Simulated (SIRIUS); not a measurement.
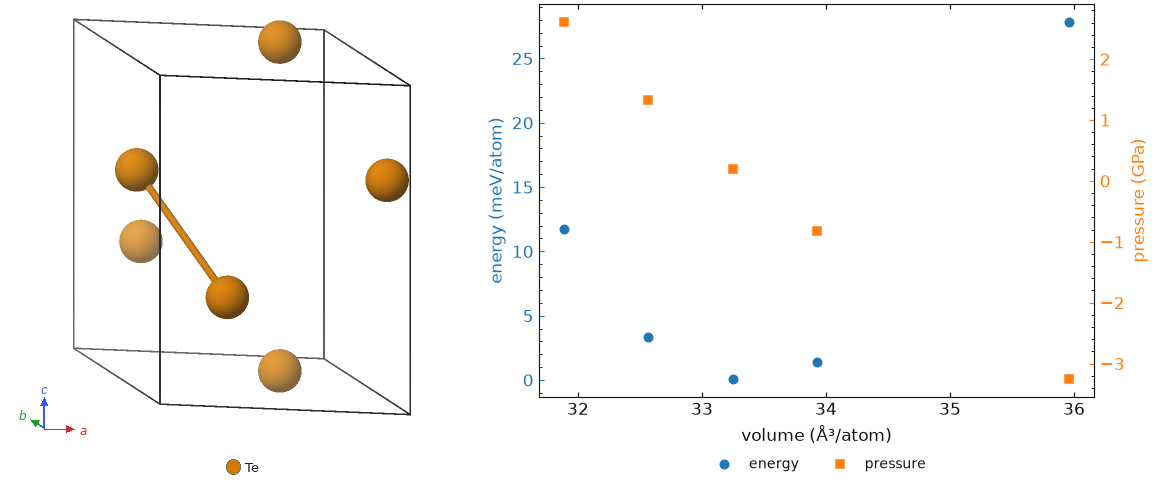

Plotted: energy and pressure against volume for Te, space group P3_121 (No. 152). The conventional cell is drawn beside the plot.

Structure:
```yaml
crystal:
  lattice:
    - [4.45400, 0.00000, 0.00000]
    - [-2.22700, 3.85728, 0.00000]
    - [0.00000, 0.00000, 5.92400]
  atoms:
    - { symbol: Te, position: [0.73100, 0.73100, 0.00000] }
    - { symbol: Te, position: [0.00000, 0.26900, 0.66667] }
    - { symbol: Te, position: [0.26900, 0.00000, 0.33333] }
```

Method: plane-wave DFT, no spin polarisation; energies at scaled volumes of the given cell, shape and fractions fixed, counted from the fit's minimum, third-order Birch-Murnaghan fit (SIRIUS 7.12.0). Level: PBEsol.

- k mesh: 7×7×5
- occupations: Fermi–Dirac
- smearing width: 0.05 eV
- potentials: dojo sr pbesol 0.4.1 standard
- wave cutoff: 1102 eV
- density cutoff: 4408 eV

The points at volume 34.60 Å³/atom and 35.28 Å³/atom are left out of the plot. What values does the calculation give there?

```csv
volume (Å³/atom),energy (meV/atom),pressure (GPa)
34.60,6.71,-1.73
35.28,15.66,-2.53
```

Caveats: the atomic fractions, and in a volume scan the shape, are frozen while scaling, which makes layered, chain and framework solids too stiff.

Cost: the PBEsol equation of state behind this (3 atoms in its input) took 6.3 min of wall time on 4 threads of Intel Xeon 6975P-C (Granite Rapids). The host was shared with other jobs.
